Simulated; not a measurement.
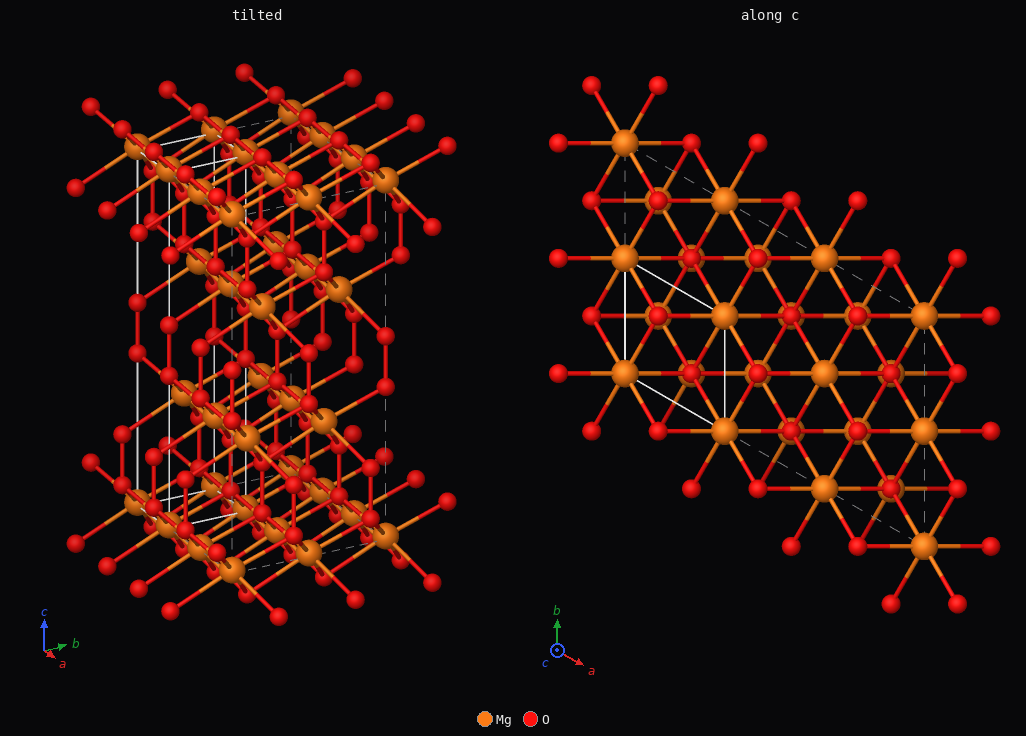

The figure gives a ball-and-stick picture of the atoms, viewed slightly off an axis and along the c axis. The picture spans 3×2×1 cells, one conventional unit cell being drawn with solid lines. Some neighbours outside the box are added. Cell: a = 3.210 Å, b = 3.210 Å, c = 10.482 Å, α = 90.00°, β = 90.00°, γ = 120.00°.

What is this?

The material is MgO₂. The symmetry is that of R3m (No. 160), on a rhombohedral (trigonal R) lattice. It has 9 atoms to the cell (3 Mg, 6 O). Neighbours within bonding distance: Mg 6 and O 4.

The structure comes from a structure listed in the Materials Project. The cell was then strained or its atoms displaced on purpose. It was run through an electronic-structure code as a DFT input.

At this level of theory the run's own cell isn't at rest (stretched, at -4 GPa and force components up to 0.6 eV/Å), so its distances can differ from those at equilibrium, the more so the softer the solid.

Cost: the PBEsol single point behind this (3 atoms in its input) took 6.9 s of wall time on one thread of Arm Neoverse V2, with a peak memory of 0.36 GiB. The host was shared, so the time is rough. The program was a development build.
